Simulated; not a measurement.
System: AlCu₃, space group Pm-3m (No. 221).

Starting cell:
```cif
data_structure
_symmetry_space_group_name_H-M 'P 1'
_symmetry_Int_Tables_number 1
_cell_length_a 3.6319
_cell_length_b 3.6319
_cell_length_c 3.6319
_cell_angle_alpha 90.000
_cell_angle_beta 90.000
_cell_angle_gamma 90.000
_cell_volume 47.91
loop_
_atom_site_label
_atom_site_type_symbol
_atom_site_fract_x
_atom_site_fract_y
_atom_site_fract_z
_atom_site_occupancy
Al1 Al 0.00000 0.00000 0.00000 1
Cu1 Cu 0.50000 0.50000 0.00000 1
Cu2 Cu 0.50000 0.00000 0.50000 1
Cu3 Cu 0.00000 0.50000 0.50000 1
```

How it was computed, with an electronic-structure code: third-order Birch-Murnaghan fit to density functional energies at scaled volumes of the given relaxed cell, shape and atoms relaxed at each volume (as far as symmetry leaves them free); energies count from the fitted minimum; plane waves with PAW datasets, Γ-centred k mesh. Level: PBEsol, no spin polarisation.

wave cutoff 420 eV; k mesh 12×12×12; occupations Gaussian; smearing width 0.1 eV.

What does the calculation give for the energy above the minimum and pressure against volume? The volume takes the values 10.539, 10.899, 11.258, 11.617, 11.977, 12.336, 12.695, 13.174 Å³/atom.

A third-order Birch–Murnaghan fit gives V0 = 11.98 Å³/atom, B0 = 152 GPa and B′ = 4.7. The energy above the minimum is 104.7 meV/atom at volume 10.539 Å³/atom and 47.4 meV/atom at 13.174 Å³/atom; the lowest computed point is at volume 11.977 Å³/atom (0.0 meV/atom), and no other minimum shows. The pressure falls from 26.29 GPa at volume 10.539 Å³/atom to −11.59 GPa at 13.174 Å³/atom, and changes sign near 11.98 Å³/atom. The solid is metallic at every point.

```
volume (Å³/atom)  energy above the minimum (meV/atom)  pressure (GPa)
          10.539                                104.7           26.29
          10.899                                 55.3           17.94
          11.258                                 23.2           10.91
          11.617                                  5.5            4.99
          11.977                                  0.0            0.00
          12.336                                  4.8           -4.20
          12.695                                 18.3           -7.74
          13.174                                 47.4          -11.59
```

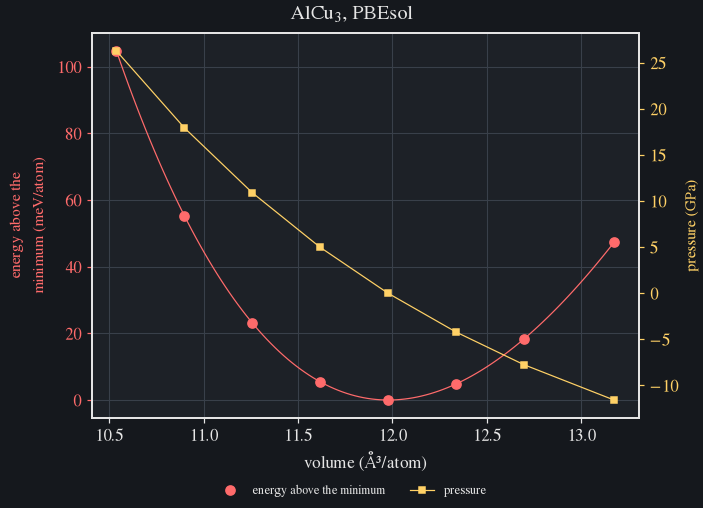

Wall-clock times with 4 atoms in the input, where recorded: PBEsol single point (7 runs), 8.1 to 11 s each on one thread of Arm Neoverse V2; PBEsol cell relaxation, 46 s on one thread of AMD EPYC 7R43 (Zen 3). Launch command of the longest: `dft run input.yaml --threads 1 --pin off --max-ram 3072MiB --backend cpu --events-out ev --progress --plain --runs-dir out`. This isn't a like-for-like benchmark. The hosts were shared with other jobs. The program was a development build.
